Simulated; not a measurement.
## WSe2: a failed or faulty run and its cure

System: WSe2 (P1, 3 atoms in the cell).
Method of the first run: DFT, LDA, plane waves, PAW, PAW set soft_1, no spin polarisation.

The structure derives from a Materials Project entry. Some settings of this run were made unusual or wrong on purpose. Text and figures count atoms from 1; the logs count them from 0 in places.

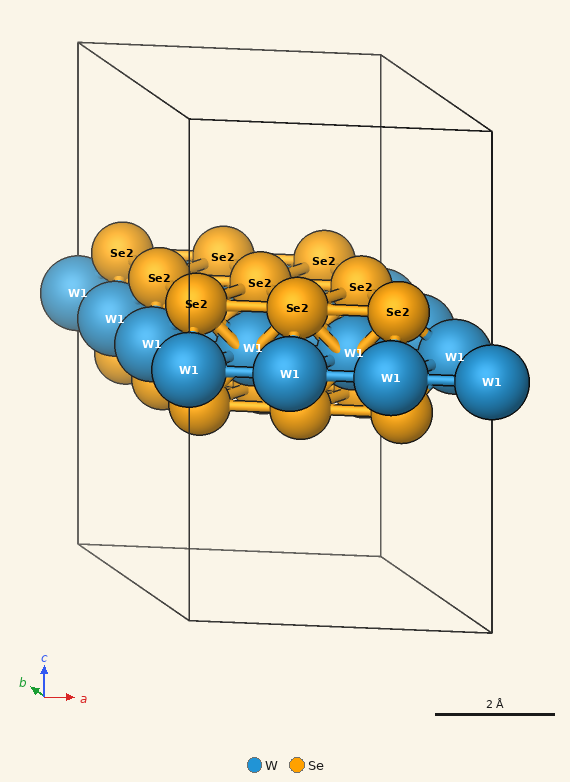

Fig. 1: The structure as given in the input (ball-and-stick view of the 3 × 3 repeat of the cell, with the vacuum cut short, seen slightly off an axis; atoms are numbered from 1 in the order of the input).

### Input file, the first run
```yaml
crystal:
  lattice:
    - [1.71844294, 0.0, 0.0]
    - [-0.85922147, 1.48821524, 0.0]
    - [0.0, 0.0, 8.81625416]
  atoms:
    - { symbol: W, position: [0.0, 0.0, 0.0] }
    - { symbol: Se, position: [0.3124469885, 0.6513768011, 0.0999280284] }
    - { symbol: Se, position: [0.3542196782, 0.6819565323, 0.9000719716] }
basis:
  ecutwfc: 420
kpoints:
  mp_grid: { grid: [9, 9, 2] }
hamiltonian:
  xc: lda
  pseudopotentials: { kind: paw, paw: { folder: soft_1 } }
scf:
  occupations: { method: gaussian, width: 0.05 }
  max_iter: 50
output:
  forces: true
  eigenvalues: true
  stress: true
```

Launched with:
```bash
dft run input.yaml --threads 1 --pin off --max-ram 2048MiB --backend cpu --events-out ev --progress --plain --runs-dir out
```

Hardware: 1 thread of Arm Neoverse N1, 98 GiB of memory available, shared host.

### Output, shortened to warnings, some set-up lines, iterations and results (the first run)
```
Warning: [file] the record states the generating functional pbe (its physics header spells it `PBE`), which answers neither for hamiltonian.xc's functional nor for the lda family's — results may be inconsistent (PPs are generated against a specific XC)
Warning: [file] the record states the generating functional pbe (its physics header spells it `PBE`), which answers neither for hamiltonian.xc's functional nor for the lda family's — results may be inconsistent (PPs are generated against a specific XC)
Basis set: ecut = 420 eV, 419 PW (Γ)
Symmetry: 1 space group operations
k-points: 82 of 162 (time reversal used)
Initial density: superposition of atomic densities (neutral atoms: chi_scale 0, normalization atom)
[...]
SCF iter   1: F=—  HF=-20494.513891 eV  |F-HF|=—  |Δ(HF+E_count)|=         —  Δρ=5.13e-1  dr2=1.41e2  ethr=3.10e-3  ⟨swp⟩=33.7  Hψ=36979  notcnv=0  defer=1
SCF iter   2: F=—  HF=-20524.033691 eV  |F-HF|=—  |Δ(HF+E_count)|=    2.95e1  Δρ=5.49e-1  dr2=4.47e2  ethr=3.10e-3  ⟨swp⟩=12.3  Hψ=18485  notcnv=0  defer=117  recentre
SCF iter   3: F=—  HF=-20475.489385 eV  |F-HF|=—  |Δ(HF+E_count)|=    4.85e1  Δρ=2.31e-1  dr2=2.82e1  ethr=3.10e-3  ⟨swp⟩=14.7  Hψ=19360  notcnv=0  defer=134
SCF iter   4: F=—  HF=-20476.462238 eV  |F-HF|=—  |Δ(HF+E_count)|=   9.73e-1  Δρ=1.32e-1  dr2=4.66e0  ethr=3.10e-3  ⟨swp⟩=12.0  Hψ=12732  notcnv=0  defer=108
SCF iter   5: F=—  HF=-20475.946041 eV  |F-HF|=—  |Δ(HF+E_count)|=   5.16e-1  Δρ=5.06e-2  dr2=2.24e0  ethr=3.10e-3  ⟨swp⟩=9.3  Hψ=7942  notcnv=0  defer=131
[... 5 lines ...]
SCF iter  11: F=—  HF=-20475.540272 eV  |F-HF|=—  |Δ(HF+E_count)|=   2.06e-5  Δρ=1.67e-4  dr2=9.05e-6  ethr=6.43e-8  ⟨swp⟩=6.9  Hψ=8532  notcnv=0  defer=77
SCF iter  12: F=—  HF=-20475.540272 eV  |F-HF|=—  |Δ(HF+E_count)|=   1.44e-7  Δρ=5.36e-5  dr2=1.22e-6  ethr=1.97e-8  ⟨swp⟩=4.4  Hψ=5566  notcnv=0  defer=77
SCF iter  13: F=—  HF=-20475.540272 eV  |F-HF|=—  |Δ(HF+E_count)|=   7.03e-8  Δρ=2.89e-5  dr2=3.79e-7  ethr=2.66e-9  ⟨swp⟩=4.9  Hψ=6147  notcnv=0  defer=77
SCF iter  14: F=-20475.540272 eV  HF=-20475.540272 eV  |F-HF|=6.75e-8  |Δ(HF+E_count)|=   4.06e-9  Δρ=1.43e-5  dr2=8.05e-8  ethr=2.17e-10  ⟨swp⟩=33.1  Hψ=36012  notcnv=0
SCF 1 converged in 14 iterations: F = -20475.540272 eV  dr2 = 8.05e-8
SCF converged after 14 iterations
Free energy (F): -20475.540272 eV
Harris-Foulkes:  -20475.540272 eV  (|F-HF|=6.75e-8)
Internal energy: -20475.539344 eV  (E = F + TS)
E sigma→0 (E₀):  -20475.539808 eV
Entropy (-TS):   -0.000928 eV (-0.309 meV/atom)
Fermi energy:    38.897837 eV
--- Per-component energies (eV) ---
  E_band       = -615.156670
  E_kinetic    = 1155.239941
  E_local      = -49977.873359  (includes V_loc(G=0)·N_el)
  E_nonlocal   = -410.611279
  E_hartree    = 25105.108098
  E_xc         = -536.508203
  E_vxc        = -533.665251  (∫ρ·V_xc dr)
  E_paw        = -12731.736270  (= ΣΔE_a)
  E_vpaw       = -1058.477735  (= ΣTr[D̂ρ^β])
  E_aug_tail   = -0.000547  (compensation charges beyond the density's cutoff)
  E_ewald      = 16916.124306
  E_core_change = 4.717969  (= ΣΔE_core)
  E_smearing   = -0.000928  (= −TS)
  E_closure    = 0.000000  (closes the sum)
  Σ components = -20475.540272   (vs F -20475.540272, Δ=0.00e0)
--- Forces (eV/Å), atoms counted from 1 ---
  atom   1  W      2.05652149     0.02738421     0.10405111
  atom   2  Se     8.07417067     9.12091734   420.98460167
  atom   3  Se   -10.13059895    -9.14819552  -421.08698068
  max |Σ_I F_I| component: 1.67e-3 eV/Å
--- Stress (GPa, compression-positive) ---
     5603.225939       5.283271     113.939758
        5.283319    5602.594219     114.339154
      113.939810     114.338601    5270.718302
  P = ⅓ Tr σ = 5492.1795 GPa (54921.795 kbar)
```

What should be changed in this input?

Answer. This input holds a deliberate fault: a lattice far too small (`crystal.lattice`). The atoms are squeezed together and the pressure is enormous. The program still converged; that alone doesn't make its numbers results for the intended system. Warnings of the run: the PAW datasets were made with another functional.

A run of the same system that converges differs from this input as follows (lines with − go, lines with + come):
```diff
-    - [1.71844294, 0.0, 0.0]
-    - [-0.85922147, 1.48821524, 0.0]
-    - [0.0, 0.0, 8.81625416]
+    - [3.24738781, 0.0, 0.0]
+    - [-1.623693905, 2.8123203394, 0.0]
+    - [0.0, 0.0, 16.6603124568]
-  max_iter: 50
```

### Output, shortened to warnings, some set-up lines, iterations and results (the second run)
```
Warning: [file] the record states the generating functional pbe (its physics header spells it `PBE`), which answers neither for hamiltonian.xc's functional nor for the lda family's — results may be inconsistent (PPs are generated against a specific XC)
Warning: [file] the record states the generating functional pbe (its physics header spells it `PBE`), which answers neither for hamiltonian.xc's functional nor for the lda family's — results may be inconsistent (PPs are generated against a specific XC)
Basis set: ecut = 420 eV, 3043 PW (Γ)
Symmetry: 1 space group operations
k-points: 82 of 162 (time reversal used)
Initial density: superposition of atomic densities (neutral atoms: chi_scale 0, normalization atom)
[...]
SCF iter   1: F=—  HF=-20899.297404 eV  |F-HF|=—  |Δ(HF+E_count)|=         —  Δρ=2.13e-2  dr2=1.36e0  ethr=2.92e-3  ⟨swp⟩=1.0  Hψ=14486  notcnv=0
SCF iter   2: F=—  HF=-20899.195885 eV  |F-HF|=—  |Δ(HF+E_count)|=   1.02e-1  Δρ=1.86e-2  dr2=2.00e0  ethr=2.92e-3  ⟨swp⟩=3.8  Hψ=5177  notcnv=0  defer=39
SCF iter   3: F=—  HF=-20898.985153 eV  |F-HF|=—  |Δ(HF+E_count)|=   2.11e-1  Δρ=1.10e-2  dr2=6.21e-1  ethr=2.92e-3  ⟨swp⟩=3.2  Hψ=3654  notcnv=0  defer=82
SCF iter   4: F=—  HF=-20898.896415 eV  |F-HF|=—  |Δ(HF+E_count)|=   8.87e-2  Δρ=4.60e-3  dr2=6.15e-2  ethr=1.35e-3  ⟨swp⟩=2.0  Hψ=3153  notcnv=0
SCF iter   5: F=—  HF=-20898.883399 eV  |F-HF|=—  |Δ(HF+E_count)|=   1.30e-2  Δρ=1.13e-3  dr2=2.48e-3  ethr=1.34e-4  ⟨swp⟩=2.0  Hψ=3153  notcnv=0
SCF iter   6: F=—  HF=-20898.882879 eV  |F-HF|=—  |Δ(HF+E_count)|=   5.20e-4  Δρ=2.20e-4  dr2=1.92e-4  ethr=5.39e-6  ⟨swp⟩=2.0  Hψ=2908  notcnv=0
SCF iter   7: F=—  HF=-20898.882889 eV  |F-HF|=—  |Δ(HF+E_count)|=   1.07e-5  Δρ=1.64e-4  dr2=4.66e-4  ethr=4.18e-7  ⟨swp⟩=3.2  Hψ=4629  notcnv=0
SCF iter   8: F=—  HF=-20898.882834 eV  |F-HF|=—  |Δ(HF+E_count)|=   5.58e-5  Δρ=2.97e-5  dr2=3.93e-6  ethr=4.18e-7  ⟨swp⟩=2.0  Hψ=2596  notcnv=0
SCF iter   9: F=—  HF=-20898.882786 eV  |F-HF|=—  |Δ(HF+E_count)|=   4.75e-5  Δρ=8.58e-6  dr2=6.85e-8  ethr=2.17e-10  ⟨swp⟩=7.0  Hψ=11971  notcnv=0
SCF iter  10: F=-20898.882786 eV  HF=-20898.882786 eV  |F-HF|=2.15e-9  |Δ(HF+E_count)|=   4.43e-9  Δρ=2.22e-6  dr2=4.53e-9  ethr=1.49e-10  ⟨swp⟩=3.0  Hψ=8131  notcnv=0
SCF 1 converged in 10 iterations: F = -20898.882786 eV  dr2 = 4.53e-9
SCF converged after 10 iterations
Free energy (F): -20898.882786 eV
Harris-Foulkes:  -20898.882786 eV  (|F-HF|=2.15e-9)
Internal energy: -20898.882786 eV  (E = F + TS)
E sigma→0 (E₀):  -20898.882786 eV
Fermi energy:    2.423028 eV
--- Per-component energies (eV) ---
  E_band       = -1353.890695
  E_kinetic    = 648.356755
  E_local      = -33549.388098  (includes V_loc(G=0)·N_el)
  E_nonlocal   = -719.952238
  E_hartree    = 16618.765599
  E_xc         = -436.900888
  E_vxc        = -414.624689  (∫ρ·V_xc dr)
  E_paw        = -12416.105206  (= ΣΔE_a)
  E_vpaw       = -555.815638  (= ΣTr[D̂ρ^β])
  E_aug_tail   = -0.000604  (compensation charges beyond the density's cutoff)
  E_ewald      = 8951.623925
  E_core_change = 4.717969  (= ΣΔE_core)
  E_smearing   = -0.000000  (= −TS)
  E_closure    = -0.000000  (closes the sum)
  Σ components = -20898.882786   (vs F -20898.882786, Δ=0.00e0)
--- Forces (eV/Å), atoms counted from 1 ---
  atom   1  W      0.05443152     0.00000374     0.00268390
  atom   2  Se     0.35977182     0.38698491     0.04235011
  atom   3  Se    -0.41420298    -0.38698826    -0.04501876
  max |Σ_I F_I| component: 1.53e-5 eV/Å
--- Stress (GPa, compression-positive) ---
        0.033760       0.003458       1.356795
        0.003458       0.033667       1.356793
        1.356795       1.356792       0.153133
  P = ⅓ Tr σ = 0.0735 GPa (0.735 kbar)
```

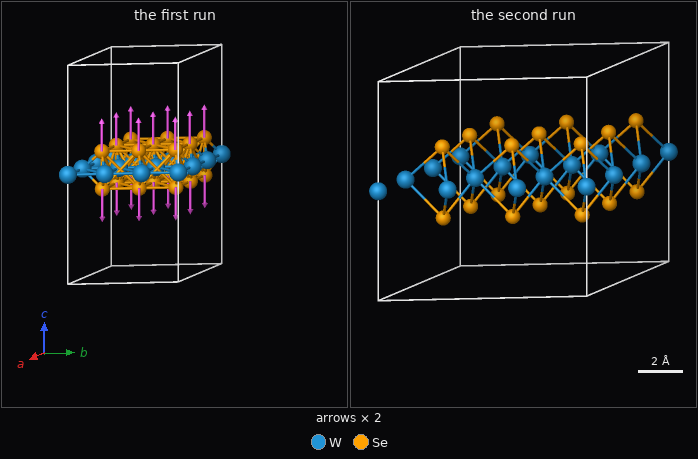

Fig. 2: The two input geometries at one scale (ball-and-stick view of the 3 × 3 repeat of the cell, with the vacuum cut short, seen slightly off an axis). The pink arrows on the first give the shifts of the atoms relative to the cell, magnified 2 times. The largest moves relative to the cell, 0.78 Å, are those of Se atoms. W stays in place. In the plane the drawn cell goes a 5.155 → 9.742 Å (+89.0 %), b 5.155 → 9.742 Å (+89.0 %). Among the contacts that change: Se–Se 2.505 → 4.734 Å, Se–Se 2.494 → 4.712 Å, Se–Se 2.474 → 4.675 Å, Se–Se 2.450 → 4.631 Å.

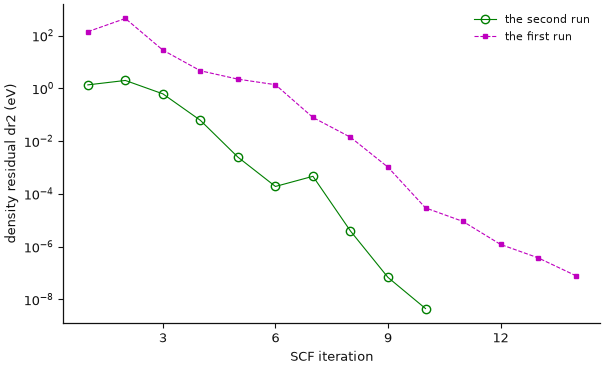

Fig. 3: Convergence of the two runs: density residual dr2 against the SCF iteration. The second run takes 10 iterations in all, and the first run takes 14.

### The two runs side by side

```tsv
quantity	the first run	the second run
outcome	converged	converged
free energy per atom (eV)	−6825.1801	−6966.2943
gap on the mesh (eV)	0.00	1.74
pressure (GPa)	5492.18	0.07
volume per atom (Å³)	7.52	50.72
largest force (eV/Å)	421.308	0.569
SCF iterations	14	10
irreducible k-points	82	82
plane waves at Γ	419	3043
wall time (shared host)	36 s	60 s
```

With the same functional and potentials, the second run lies 141114.2 meV per atom lower. A gap of 1.74 eV opens on the mesh, where the first run has none. The pressure goes from 5492.18 to 0.07 GPa. The largest force goes from 421.308 to 0.569 eV/Å. The volume per atom goes from 7.52 to 50.72 Å³. The SCF takes 10 iterations against 14. The plane waves at Γ go from 419 to 3043. On the same kind of shared host the second run took about 1.7 times as long.

Notes on the second run: Warnings of the run: the PAW datasets were made with another functional. Spin–orbit coupling is left out, which matters for W.
